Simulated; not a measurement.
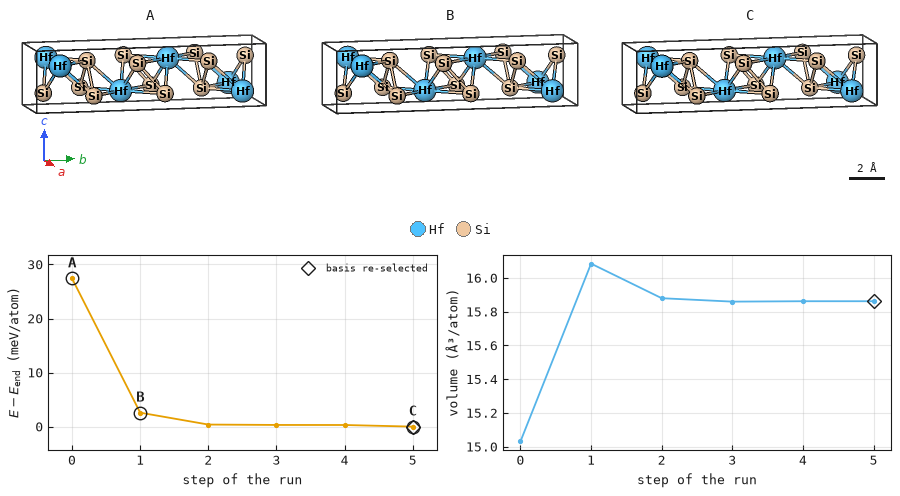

Frames of a relaxation of solid HfSi2 (a generated structure, set up in Cmcm), marked on the history of the run. A ball-and-stick model of the conventional cell (2 times the calculation's cell), seen slightly off an axis. Lengths and directions refer to the drawn axes.

Case: Ti → Hf on all its sites, cell and atoms relaxed.

Computed with an electronic-structure code, DFT PBEsol, scalar-relativistic, plane waves, PAW. Set-up: plane-wave cutoff 420 eV; k-point mesh 10 × 10 × 10; occupations gaussian; smearing width 0.1 eV; no spin polarisation; cell and atoms relaxed; force threshold 0.01 eV/Å; at most 60 steps.

What happens along the run?

The largest moves relative to the cell, 0.069 Å, are those of Si atoms. By element the largest moves are Si 0.069 Å, Hf 0.032 Å. The drawn cell changes as follows: a 3.609 → 3.650 Å (+1.1 %), b 13.698 → 14.342 Å (+4.7 %), c 3.649 → 3.636 Å (−0.3 %); the volume changes by +5.5 %. Among the contacts that change: Hf–Hf 3.348 → 3.511 Å, Hf–Si 2.865 → 2.931 Å, Hf–Si 2.712 → 2.768 Å, Si–Si 2.455 → 2.411 Å. The space group stays Cmcm (No. 63). Over 4 accepted moves (5 points after the start) the energy falls by 27.4 meV per atom. The largest force component goes from 0.34 to 0.0048 eV/Å. Pressure: 7.10 GPa at the start and 0.02 GPa at the end. The SCF was repeated once at an unchanged geometry on a basis and grid sized afresh for the cell, which shifted the energy by 0.3 meV per atom at most. From step 0 to 1: Si atoms move most (0.05 Å), volume +7.0 %, energy −24.8 meV per atom. From step 1 to 5: Si atoms move most (0.02 Å), volume −1.4 %, energy −2.6 meV per atom.

```
step  E − E(0), meV/atom  largest force component, eV/Å  pressure, GPa  volume, Å³/atom                      note
   0                0.00                         0.3437           7.10           15.031                          
   1              -24.83                         0.1993          -2.14           16.085                          
   2              -27.03                         0.0479          -0.17           15.880                          
   3              -27.10                         0.0071           0.02           15.860                          
   4              -27.11                         0.0051           0.00           15.862                          
   5              -27.41                         0.0048           0.02           15.862  same geometry, new basis
```

Cost: the PBEsol cell relaxation behind this (6 atoms in its input) took 4.8 min (wall time) on one thread of Arm Neoverse V1, with a peak memory of 0.76 GiB. Launch command: `dft run input.yaml --threads 1 --pin off --max-ram 2560MiB --backend cpu --events-out ev --progress --plain --runs-dir out`. The host was shared with other jobs. The program was a development build.
